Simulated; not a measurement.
Run report: Zr₁₈HS₃₆, single-point calculation (part 2 of 2)

Zr₁₈HS₃₆ (defect cell, 55 atoms in the cell); DFT PBE, scalar-relativistic, plane waves, PAW, spin-polarised; cutoff 420 eV, 3×3×1 k-mesh, Gaussian smearing of 0.05 eV, collinear spins. The structure derives from a Materials Project entry.

### Output, continued
```
  k-point 1 ↑: bands = ["-42.4844", "-42.4809", "-42.4790", "-42.4709", "-42.4645", "-42.4638", "-42.4635", "-42.4589", "-42.4569", "-42.4554", "-42.4527", "-42.4521", "-42.4520", "-42.4510", "-42.4498", "-42.4448", "-42.4404", "-42.4402", "-20.6509", "-20.6297", "-20.6150", "-20.6138", "-20.6130", "-20.6015", "-20.5879", "-20.5871", "-20.5807", "-20.5803", "-20.5631", "-20.5629", "-20.5306", "-20.5255", "-20.5251", "-20.5245", "-20.5236", "-20.5124", "-20.5123", "-20.5062", "-20.5019", "-20.4976",
      "-20.4952", "-20.4895", "-20.4891", "-20.4845", "-20.4834", "-20.4824", "-20.4821", "-20.4768", "-20.4753", "-20.4699", "-20.4696", "-20.4694", "-20.4690", "-20.4658", "-20.4651", "-20.4579", "-20.4574", "-20.4567", "-20.4485", "-20.4441", "-20.4394", "-20.4393", "-20.4357", "-20.4273", "-20.4215", "-20.4192", "-20.4190", "-20.4174", "-20.4035", "-20.4006", "-20.3976", "-20.3809", "-6.7125", "-5.9206", "-5.7621", "-5.6185", "-5.4695", "-5.4003", "-5.3599", "-5.2447",
      "-5.2427", "-5.2049", "-5.1836", "-5.1428", "-5.1258", "-5.1023", "-5.0962", "-5.0499", "-5.0462", "-5.0263", "-5.0193", "-4.9949", "-4.9548", "-4.9481", "-4.9246", "-4.8670", "-4.8546", "-4.8543", "-4.8443", "-4.8390", "-4.8076", "-4.7875", "-4.7829", "-4.7674", "-4.7610", "-4.7589", "-4.7343", "-4.6612", "0.4800", "2.1782", "2.3067", "2.4621", "2.4877", "2.5355", "2.6384", "2.6396", "2.6693", "2.6804", "2.7548", "2.7561",
      "2.8511", "2.8790", "2.9362", "2.9838", "3.0984", "3.1036", "3.1438", "3.1718", "3.1755", "3.2156", "3.2709", "3.2887", "3.2923", "3.3234", "3.3277", "3.3755", "3.4100", "3.4461", "3.4554", "3.4913", "3.4963", "3.5114", "3.5919", "3.6064", "3.6159", "3.6698", "3.7751", "3.7802", "3.8433", "3.8544", "3.8794", "3.9025", "3.9421", "3.9757", "3.9771", "3.9970", "3.9996", "4.0040", "4.0193", "4.0286",
      "4.0424", "4.0699", "4.0801", "4.1252", "4.1298", "4.1799", "4.1824", "4.2088", "4.3109", "4.3164", "4.3353", "4.3398", "4.3659", "4.3935", "4.4257", "4.4841", "4.4923", "4.5185", "4.5210", "4.5488", "4.6248", "4.6617", "4.7701", "4.8259", "4.8435", "4.9564", "4.9811", "5.0026", "5.0212", "5.0419", "5.0729", "5.0804", "5.1041", "5.1430", "5.2043", "5.2055", "5.2317", "5.2787", "5.2802", "5.4660",
      "5.4851", "5.5437", "5.5444", "5.5603", "5.6033", "5.6146", "5.6455", "5.6759", "5.7559", "5.7563", "5.9064", "5.9143", "5.9459", "6.0673", "6.1875", "6.4116", "7.4939", "7.6713", "7.8750", "7.9189", "7.9608", "8.0314", "8.0799", "8.0915", "8.0933", "8.1708", "8.1775", "8.2077", "8.2544", "8.2582", "8.3748", "8.4279", "8.4815", "8.5102", "8.5799", "8.5936", "8.9040"]
  k-point 2 ↑: bands = ["-42.4844", "-42.4801", "-42.4798", "-42.4708", "-42.4642", "-42.4639", "-42.4638", "-42.4587", "-42.4569", "-42.4556", "-42.4528", "-42.4524", "-42.4518", "-42.4508", "-42.4499", "-42.4448", "-42.4404", "-42.4402", "-20.6505", "-20.6298", "-20.6154", "-20.6137", "-20.6133", "-20.6013", "-20.5880", "-20.5870", "-20.5807", "-20.5804", "-20.5631", "-20.5626", "-20.5304", "-20.5256", "-20.5250", "-20.5248", "-20.5234", "-20.5124", "-20.5121", "-20.5067", "-20.5019", "-20.4975",
      "-20.4949", "-20.4894", "-20.4891", "-20.4846", "-20.4835", "-20.4822", "-20.4821", "-20.4769", "-20.4756", "-20.4698", "-20.4696", "-20.4695", "-20.4689", "-20.4661", "-20.4651", "-20.4579", "-20.4574", "-20.4567", "-20.4483", "-20.4442", "-20.4394", "-20.4393", "-20.4357", "-20.4274", "-20.4214", "-20.4190", "-20.4188", "-20.4174", "-20.4036", "-20.4008", "-20.3976", "-20.3809", "-6.7125", "-5.9205", "-5.7621", "-5.6185", "-5.4695", "-5.4003", "-5.3601", "-5.2447",
      "-5.2427", "-5.2050", "-5.1835", "-5.1428", "-5.1260", "-5.1025", "-5.0959", "-5.0500", "-5.0462", "-5.0261", "-5.0194", "-4.9950", "-4.9546", "-4.9483", "-4.9247", "-4.8668", "-4.8547", "-4.8543", "-4.8441", "-4.8393", "-4.8075", "-4.7872", "-4.7830", "-4.7675", "-4.7610", "-4.7590", "-4.7344", "-4.6612", "0.4800", "2.1793", "2.3066", "2.4626", "2.4873", "2.5344", "2.6385", "2.6395", "2.6689", "2.6802", "2.7548", "2.7563",
      "2.8508", "2.8789", "2.9360", "2.9841", "3.0982", "3.1046", "3.1436", "3.1721", "3.1759", "3.2158", "3.2711", "3.2885", "3.2925", "3.3234", "3.3271", "3.3755", "3.4099", "3.4462", "3.4549", "3.4912", "3.4966", "3.5111", "3.5919", "3.6066", "3.6157", "3.6692", "3.7751", "3.7798", "3.8437", "3.8547", "3.8794", "3.9024", "3.9426", "3.9755", "3.9781", "3.9971", "3.9993", "4.0037", "4.0189", "4.0291",
      "4.0420", "4.0697", "4.0800", "4.1248", "4.1297", "4.1794", "4.1826", "4.2091", "4.3119", "4.3153", "4.3355", "4.3417", "4.3660", "4.3944", "4.4256", "4.4837", "4.4929", "4.5187", "4.5210", "4.5488", "4.6233", "4.6610", "4.7704", "4.8254", "4.8438", "4.9563", "4.9814", "5.0028", "5.0208", "5.0416", "5.0729", "5.0802", "5.1037", "5.1428", "5.2042", "5.2061", "5.2312", "5.2783", "5.2804", "5.4655",
      "5.4864", "5.5437", "5.5445", "5.5601", "5.6035", "5.6146", "5.6455", "5.6762", "5.7557", "5.7563", "5.9064", "5.9146", "5.9457", "6.0672", "6.1875", "6.4116", "7.4932", "7.6713", "7.8760", "7.9191", "7.9608", "8.0313", "8.0805", "8.0914", "8.0935", "8.1710", "8.1774", "8.2073", "8.2545", "8.2582", "8.3745", "8.4290", "8.4816", "8.5102", "8.5799", "8.5935", "8.9053"]
  k-point 4 ↓: bands = ["-42.4844", "-42.4808", "-42.4792", "-42.4709", "-42.4644", "-42.4638", "-42.4636", "-42.4589", "-42.4569", "-42.4555", "-42.4524", "-42.4524", "-42.4518", "-42.4510", "-42.4501", "-42.4448", "-42.4405", "-42.4401", "-20.6506", "-20.6298", "-20.6153", "-20.6138", "-20.6132", "-20.6014", "-20.5879", "-20.5871", "-20.5806", "-20.5803", "-20.5632", "-20.5626", "-20.5306", "-20.5256", "-20.5251", "-20.5246", "-20.5235", "-20.5123", "-20.5122", "-20.5063", "-20.5019", "-20.4976",
      "-20.4951", "-20.4894", "-20.4891", "-20.4846", "-20.4833", "-20.4823", "-20.4820", "-20.4768", "-20.4755", "-20.4699", "-20.4696", "-20.4695", "-20.4689", "-20.4661", "-20.4650", "-20.4580", "-20.4573", "-20.4567", "-20.4483", "-20.4442", "-20.4395", "-20.4392", "-20.4357", "-20.4274", "-20.4215", "-20.4190", "-20.4188", "-20.4175", "-20.4035", "-20.4008", "-20.3976", "-20.3810", "-6.7125", "-5.9205", "-5.7620", "-5.6185", "-5.4695", "-5.4005", "-5.3600", "-5.2447",
      "-5.2428", "-5.2048", "-5.1836", "-5.1428", "-5.1260", "-5.1026", "-5.0958", "-5.0500", "-5.0462", "-5.0261", "-5.0191", "-4.9950", "-4.9546", "-4.9484", "-4.9246", "-4.8668", "-4.8547", "-4.8542", "-4.8439", "-4.8393", "-4.8075", "-4.7871", "-4.7831", "-4.7674", "-4.7611", "-4.7591", "-4.7343", "-4.6613", "0.4800", "2.1793", "2.3066", "2.4626", "2.4874", "2.5344", "2.6386", "2.6395", "2.6688", "2.6800", "2.7548", "2.7564",
      "2.8506", "2.8788", "2.9361", "2.9844", "3.0983", "3.1045", "3.1436", "3.1720", "3.1760", "3.2156", "3.2713", "3.2885", "3.2926", "3.3233", "3.3268", "3.3756", "3.4095", "3.4461", "3.4546", "3.4917", "3.4965", "3.5108", "3.5920", "3.6066", "3.6156", "3.6691", "3.7752", "3.7799", "3.8433", "3.8549", "3.8795", "3.9026", "3.9432", "3.9756", "3.9789", "3.9967", "3.9996", "4.0036", "4.0185", "4.0293",
      "4.0412", "4.0700", "4.0801", "4.1250", "4.1297", "4.1792", "4.1823", "4.2091", "4.3126", "4.3141", "4.3363", "4.3424", "4.3663", "4.3952", "4.4254", "4.4835", "4.4928", "4.5186", "4.5210", "4.5487", "4.6225", "4.6605", "4.7707", "4.8253", "4.8439", "4.9564", "4.9817", "5.0026", "5.0206", "5.0414", "5.0727", "5.0803", "5.1037", "5.1426", "5.2042", "5.2066", "5.2311", "5.2782", "5.2807", "5.4654",
      "5.4868", "5.5435", "5.5445", "5.5600", "5.6035", "5.6146", "5.6454", "5.6759", "5.7559", "5.7562", "5.9063", "5.9147", "5.9456", "6.0672", "6.1877", "6.4116", "7.4929", "7.6710", "7.8762", "7.9193", "7.9607", "8.0311", "8.0805", "8.0914", "8.0938", "8.1713", "8.1774", "8.2071", "8.2548", "8.2582", "8.3746", "8.4291", "8.4816", "8.5102", "8.5800", "8.5934", "8.9053"]
--- Löwdin populations: 55 sites ---
  site symbol       q [e]    m [muB]
     0     Zr     11.2156     0.0000
     1     Zr     11.1840     0.0000
     2     Zr     11.2151     0.0000
     3     Zr     11.1842    -0.0000
     4     Zr     11.2031     0.0000
     5     Zr     11.1824     0.0000
     6     Zr     11.1910     0.0000
     7     Zr     11.1809     0.0000
     8     Zr     11.2154     0.0000
     9     Zr     11.1841     0.0000
    10     Zr     11.1911     0.0000
    11     Zr     11.1810     0.0000
    12     Zr     11.1910     0.0000
    13     Zr     11.1810     0.0000
    14     Zr     11.2030     0.0000
    15     Zr     11.1824     0.0000
    16     Zr     11.2032     0.0000
    17     Zr     11.1824     0.0000
    18      S      6.3801    -0.0000
    19      S      6.3515    -0.0000
    20      S      6.3817     0.0000
    21      S      6.3516    -0.0000
    22      S      6.3479    -0.0000
    23      S      6.3419    -0.0000
    24      S      6.3479    -0.0000
    25      S      6.3419    -0.0000
    26      S      6.3474    -0.0000
    27      S      6.3100    -0.0000
    28      S      6.3481    -0.0000
    29      S      6.3417    -0.0000
    30      S      6.3805     0.0000
    31      S      6.3515    -0.0000
    32      S      6.3475    -0.0000
    33      S      6.3101    -0.0000
    34      S      6.3473    -0.0000
    35      S      6.3096    -0.0000
    36      S      6.2084    -0.0000
    37      S      6.3486    -0.0000
    38      S      6.3354    -0.0000
    39      S      6.3482    -0.0000
    40      S      6.3351    -0.0000
    41      S      6.3481    -0.0000
    42      S      6.3354    -0.0000
    43      S      6.3482    -0.0000
    44      S      6.3353    -0.0000
    45      S      6.3482    -0.0000
    46      S      6.3429    -0.0000
    47      S      6.3411    -0.0000
    48      S      6.3354    -0.0000
    49      S      6.3482    -0.0000
    50      S      6.3462    -0.0000
    51      S      6.3489    -0.0000
    52      S      6.3349    -0.0000
    53      S      6.3482    -0.0000
    54      H      0.8319     0.0000
  spilling = 0.005594 (of n_electrons = 433.000000)
--- Band densities, each state counted as filled ---
  window                                       electrons  max residual (eV)  cut levels
  e_range: [-0.25, 0.25]             2.222222 + 2.222222             2.3e-6           0
  e_range: [-1.2, 0]                 2.111111 + 2.111111             2.7e-6           0
  e_range: [0, 1.2]                20.000000 + 20.000000             2.9e-6           0
```

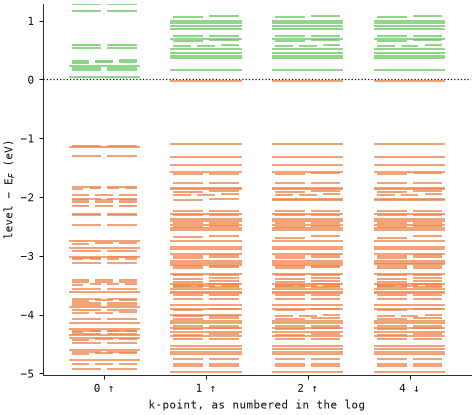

*Kohn–Sham levels near the Fermi level (dotted) at the few k-points that the log prints; levels within 0.02 eV of each other stand side by side.*

The system is metallic on the full mesh.

The run was set up as follows.

### The input
```yaml
crystal:
  lattice:
    - [11.074148, 0.0, 0.0]
    - [-5.537074, 9.590493, 0.0]
    - [0.0, 0.0, 12.082154]
  atoms:
    - { symbol: Zr, position: [-0.0069795883, -0.0115988884, -0.0063341663] }
    - { symbol: Zr, position: [-0.0008555055, -0.0008870624, 0.5028578604] }
    - { symbol: Zr, position: [-0.006793475, 0.3410941097, -0.0070084638] }
    - { symbol: Zr, position: [-0.0009591508, 0.3333553343, 0.5031419411] }
    - { symbol: Zr, position: [0.000576408, 0.668470216, 0.0052258448] }
    - { symbol: Zr, position: [-0.00083893, 0.666296498, 0.5009664503] }
    - { symbol: Zr, position: [0.3332406932, 0.0010366526, -0.001490916] }
    - { symbol: Zr, position: [0.3329433052, -0.0005951835, 0.5004748989] }
    - { symbol: Zr, position: [0.3456579351, 0.3411598531, -0.0068552309] }
    - { symbol: Zr, position: [0.3332055246, 0.3331779331, 0.5029106087] }
    - { symbol: Zr, position: [0.3333437381, 0.668992408, -0.0016152656] }
    - { symbol: Zr, position: [0.3329046796, 0.6667038366, 0.5001423154] }
    - { symbol: Zr, position: [0.6653557144, 0.0009671658, -0.0014587103] }
    - { symbol: Zr, position: [0.6658306809, -0.000443865, 0.500235725] }
    - { symbol: Zr, position: [0.6657117834, 0.333682982, 0.0051859248] }
    - { symbol: Zr, position: [0.6660211151, 0.3331374936, 0.5009394309] }
    - { symbol: Zr, position: [0.6656036637, 0.6685032609, 0.0052017332] }
    - { symbol: Zr, position: [0.6660951202, 0.6662168847, 0.5011203365] }
    - { symbol: S, position: [0.2211650426, 0.1111496513, 0.3819310784] }
    - { symbol: S, position: [0.2202220259, 0.1136838564, 0.8815018331] }
    - { symbol: S, position: [0.2210097383, 0.4430911586, 0.3818539037] }
    - { symbol: S, position: [0.2206051056, 0.4433091991, 0.8811843114] }
    - { symbol: S, position: [0.2212480206, 0.7773224119, 0.3810745029] }
    - { symbol: S, position: [0.2200881071, 0.7784017055, 0.880700107] }
    - { symbol: S, position: [0.5550038, 0.1110633918, 0.3811017219] }
    - { symbol: S, position: [0.5558864788, 0.1141094608, 0.8807439682] }
    - { symbol: S, position: [0.5543771851, 0.4438413274, 0.3820766952] }
    - { symbol: S, position: [0.561559138, 0.4490472292, 0.8793276043] }
    - { symbol: S, position: [0.5551023956, 0.7772262593, 0.3810656849] }
    - { symbol: S, position: [0.5559959603, 0.7783778509, 0.8806787544] }
    - { symbol: S, position: [0.889085364, 0.1112241092, 0.3818933808] }
    - { symbol: S, position: [0.8910813691, 0.1135449825, 0.8814587299] }
    - { symbol: S, position: [0.8885110243, 0.4437949799, 0.3821278194] }
    - { symbol: S, position: [0.8852573934, 0.4490212796, 0.8792408629] }
    - { symbol: S, position: [0.8884693464, 0.7779244672, 0.3820610792] }
    - { symbol: S, position: [0.8852671635, 0.7728001707, 0.87952253] }
    - { symbol: S, position: [0.1108318824, 0.2238395747, 0.1150769638] }
    - { symbol: S, position: [0.1104702157, 0.2218435978, 0.6214953736] }
    - { symbol: S, position: [0.1105651052, 0.5548413373, 0.1197783158] }
    - { symbol: S, position: [0.1112721743, 0.5559256813, 0.6206692757] }
    - { symbol: S, position: [0.1105121917, 0.8919094899, 0.1200329612] }
    - { symbol: S, position: [0.1111348951, 0.888580155, 0.6207031196] }
    - { symbol: S, position: [0.4421723148, 0.2238279888, 0.1198578515] }
    - { symbol: S, position: [0.4437407547, 0.2211785485, 0.620723833] }
    - { symbol: S, position: [0.4420490544, 0.5549252867, 0.119832263] }
    - { symbol: S, position: [0.4436501852, 0.5559179221, 0.6206223395] }
    - { symbol: S, position: [0.4439295956, 0.8902674482, 0.1188294412] }
    - { symbol: S, position: [0.443775331, 0.8884269711, 0.6197000914] }
    - { symbol: S, position: [0.7794188259, 0.2238085124, 0.1197933972] }
    - { symbol: S, position: [0.7763779007, 0.2210645374, 0.6207221665] }
    - { symbol: S, position: [0.7773100757, 0.5568554173, 0.1232738642] }
    - { symbol: S, position: [0.7771416079, 0.5551812795, 0.6206042349] }
    - { symbol: S, position: [0.7790754074, 0.8919178138, 0.1200239127] }
    - { symbol: S, position: [0.7764043778, 0.8886379351, 0.6206566496] }
    - { symbol: H, position: [0.111716107, 0.2255511346, 0.2276136167] }
magnetization:
  spin_polarized: true
basis:
  ecutwfc: 420
  fft_grid_basis: typed
kpoints:
  mp_grid: { grid: [3, 3, 1] }
hamiltonian:
  xc: pbe
  pseudopotentials: { kind: paw }
scf:
  occupations: { method: gaussian, width: 0.05 }
  n_extra_bands: 20
output:
  forces: true
  stress: false
  eigenvalues: true
  bader: false
  write_density: false
  volumetric_format: npy
  populations: true
  band_densities:
    - { e_range: [-0.25, 0.25] }
    - { e_range: [-1.2, 0.0] }
    - { e_range: [0.0, 1.2] }
  dos:
    e_range: [-30, 8]
    de: 0.02
    method: { smearing: { sigma: 0.03, scheme: gaussian } }
    projected: { site_lists: { H: [H], S: [S], Zr: [Zr] } }
checkpoint:
  read: start.run
  write: ck
  compress: false
  write_wavefunctions: false
  write_every: 100000
```

Run as:
```bash
dft run input.yaml --threads 8 --pin off --max-ram 16384MiB --backend cpu --events-out ev --progress --plain --runs-dir out
```

### Results in brief

| quantity | value |
| --- | --- |
| outcome | converged |
| electrons treated | 433 |
| free energy | −107882.6991 eV |
| Fermi energy | 7.515 eV |
| gap on the k-point mesh | none (metallic) |
| net moment of the cell | 0.00 μB |
| integrated absolute moment | 0.00 μB |
| largest force (length of the vector) | 0.018 eV/Å |
| hardware | 8 threads of Arm Neoverse N1, 98 GiB of memory available, shared host |
| wall time | 23 min (CPU time 3 h) |
| peak memory | 13 GiB |

### Remarks

The k-point mesh may be coarse for a cell of this size, so the results may not be converged.
